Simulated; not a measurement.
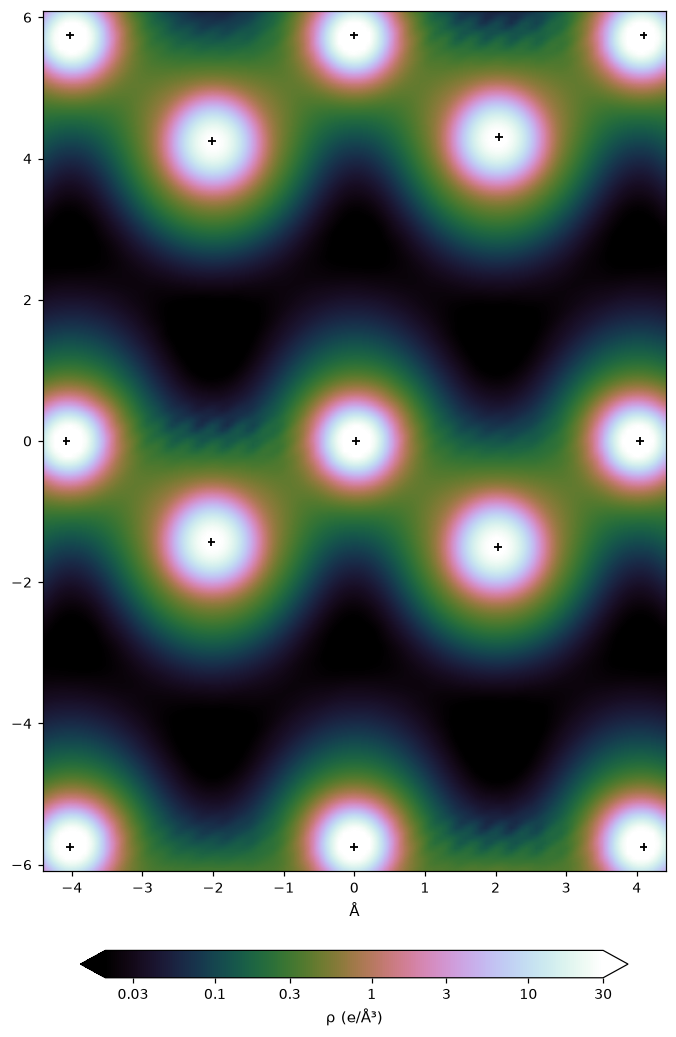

The valence charge density (pseudo) on a plane through atoms (crosses mark nuclei in the plane).

Method: DFT PBE, scalar-relativistic, plane waves, PAW.

Candidates:
A. YNi$_{2}$B$_{2}$C, a = 3.54 Å, b = 3.54 Å, c = 10.43 Å, α = 90.00°, β = 90.00°, γ = 90.00°. Space group I4/mmm; a cell that goes back to a database of computed crystals (as listed there, or changed since), not necessarily the ambient phase; computed without spin polarisation.
B. Ga$_{7}$As$_{8}$ (cell with a defect), a = 8.13 Å, b = 8.13 Å, c = 8.13 Å, α = 60.00°, β = 60.00°, γ = 60.00°. The program warned that a starting moment wasn't kept; spin-polarised.
C. NaBi, a = 3.42 Å, b = 3.42 Å, c = 4.95 Å, α = 90.00°, β = 90.00°, γ = 90.00°. Space group P4/mmm; a cell that goes back to a database of computed crystals (as listed there, or changed since), not necessarily the ambient phase.

**Which system is this?**

Candidate B: Ga$_{7}$As$_{8}$ on the (011̄) plane of the calculation cell, which holds Ga and As. Ga–As (2.51 Å): ρ at the midpoint is about 0.44 e/Å³.

Wall times: PBE relaxation (15 atoms), 66 s on 2 threads; PBE cell relaxation (2 runs, 2 to 6 atoms), 89 s to 1.8 min each on 1 to 2 threads. They ran on various AMD EPYC and Arm Neoverse processors. Each time covers all that its run computed. The hosts were shared, and the program was a development build.
